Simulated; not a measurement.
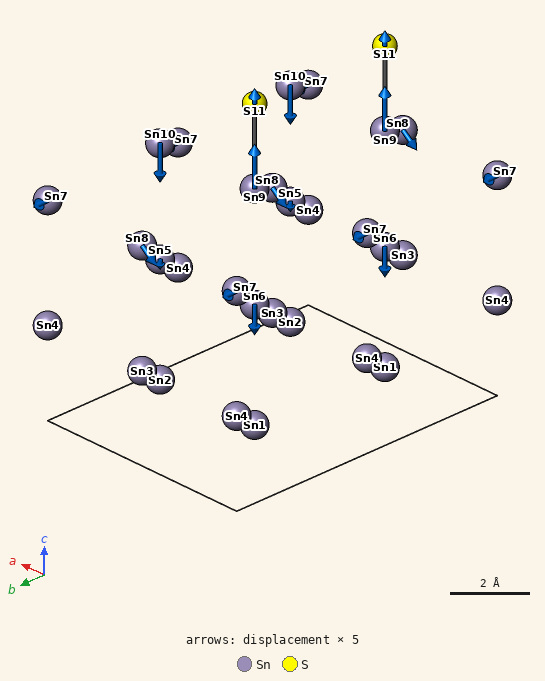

A constrained relaxation of a slab of composition Sn$_{10}$S (cut from the I4/mmm phase). The starting structure is drawn; blue arrows show the displacements, 5 times their true length.

The picture is a ball-and-stick view of the 1 × 2 repeat of the cell, outlined in the plane, without the vacuum, seen from a free direction.

Case: S put at a top Sn site. The slab is the (1 0 0) face of Sn with S on it. 4 atoms are held fixed.

Theory: DFT PBE, scalar-relativistic, plane waves, PAW. Set-up: plane-wave cutoff 420 eV; k-point mesh 4 × 6 × 1; occupations gaussian; smearing width 0.1 eV; no spin polarisation; dipole correction; atoms relaxed in a fixed cell; force threshold 0.03 eV/Å; at most 70 steps.

### What did the optimiser do to the structure, and how much energy did it gain?

The largest move is that of Sn9, 0.26 Å along the normal (+c). Largest moves by element: Sn 0.26 Å, S 0.09 Å. The lattice vectors keep their values. Some distances before and after: Sn9–S11 2.440 → 2.272 Å. After 5 accepted moves (7 points after the start) the energy has fallen by 0.231 eV per cell of the calculation. Largest force component left free by the constraints: 1.9 eV/Å at the start, 0.0058 eV/Å at the end. The line search rejected the trial step at point 4 of the run, counted from 0. 1 step only repeated the SCF at the same geometry. Cost: 7.5 min on 2 threads of Arm Neoverse V1 (shared host), peak memory 1.5 GiB.

Limits of the set-up: the periodic images lie only 4.6 Å apart, so the values are limited by the cell's size.
